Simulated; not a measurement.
System: wurtzite InP, space group P6_3mc (No. 186), 4 atoms in the cell, relaxed with r2SCAN; a = 4.170 Å, c = 6.845 Å (hexagonal axes). Starting point: PBE, built-in PAW set, no spin polarisation, no spin-orbit coupling, 6×6×2 k mesh, 420 eV cutoff, fixed occupations. Many-body step: G0W0 with empty bands 307, screening cutoff 120 eV and frequency treatment contour deformation.

In PBE the smallest gap over these k points is 0.65 eV, with direct gaps of 0.65 eV at Γ, 2.31 eV at A and 2.84 eV at M.

Q: What does G0W0 give?

A: Over the k points that were corrected, the smallest gap goes from 0.65 eV in PBE (direct at Γ) to 1.13 eV in G0W0 (direct at Γ), a change of +0.48 eV (+74 %). Counted from the valence top, the lowest empty level moves by +0.48 eV at Γ, +0.49 eV at A and +0.38 eV at M; over the 11 points that were corrected the shifts run from +0.27 to +0.51 eV: a spread of 0.24 eV on a mean of 0.44 eV, so one scissor shift doesn't describe this level. Only two empty levels a point were corrected, so a higher one could drop under them. The top filled level also moves against the valence top, by −0.12 eV at K. Down to 2.5 eV under the top, the filled levels drop by about 0.05 eV more for each eV of depth, so the valence band is stretched by about 5 %.

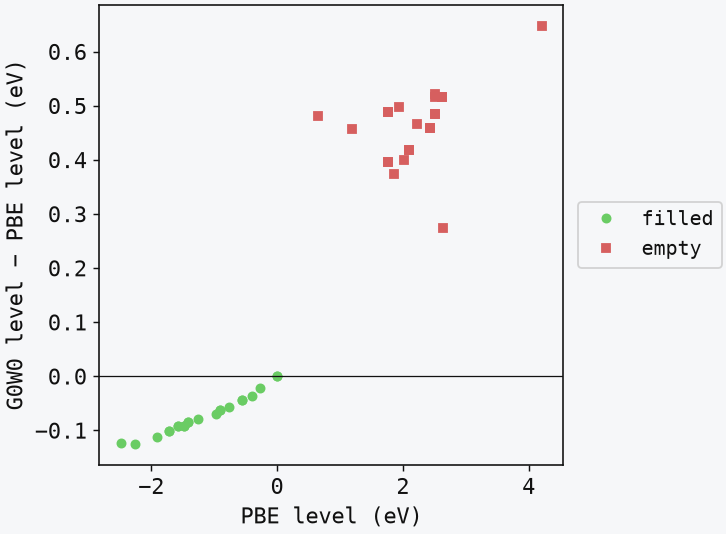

Change of each level from PBE to G0W0 against its PBE energy, both sets counted from their own valence top.

| k point | PBE direct gap (eV) | G0W0 direct gap (eV) |
| --- | --- | --- |
| Γ | 0.65 | 1.13 |
| A | 2.31 | 2.84 |
| M | 2.84 | 3.28 |

The k mesh is coarse (spacing up to 0.46 Å⁻¹), so the values aren't converged. The filled d shell of In makes such GW gaps lie low. The GW screening of so narrow a gap isn't settled on this k mesh. Spin-orbit coupling is left out, which matters for In. The usual form of InP is zincblende. Bands, cutoffs and mesh are finite, so these values aren't at the basis limit.

Time and hardware: the run behind this (4 atoms in its input) took 5.3 min on 2 threads of Arm Neoverse V2, with a peak memory of 0.98 GiB. The command was `dft run input.yaml --threads 2 --pin off --max-ram 2211MiB --backend cpu --events-out ev --progress --plain --runs-dir out`. The host was shared, and the program was a development build.
